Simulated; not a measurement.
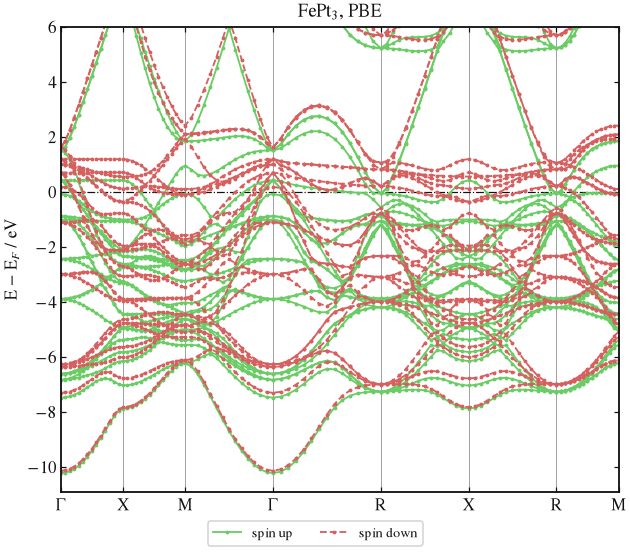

Band structure. Energies are counted from the Fermi level. The path runs straight from each named point to the next.

Which Bravais lattice do the labels of the path belong to?

A simple cubic lattice: the path Γ–X–M–Γ–R–X–R–M runs through the special points of its Brillouin zone.

System: FePt3, space group Pm-3m, 4 atoms in the cell.

Computed with an electronic-structure code: DFT, PBE, all-electron LAPW, scalar-relativistic, spin-polarised, 9×9×9 k mesh, Fermi-Dirac smearing of 0.08 eV.

Is there a gap at the Fermi level?

A metal: bands cross the Fermi level along this path.

Which levels at X lie nearest to the Fermi level?

At X the nearest levels lie 0.36 eV below and 0.11 eV above the Fermi level.

On which lines of the path do bands cross the Fermi level?

Bands cross the Fermi level on every line of the path.

The cell is at 9 GPa in this functional. Spin-orbit coupling is left out, which matters for Pt.

The run behind this (4 atoms in its input) took 4.8 min of wall time on one thread of Arm Neoverse V2, with a peak memory of 1.1 GiB. The host was shared, so the time is rough. The program was a development build.
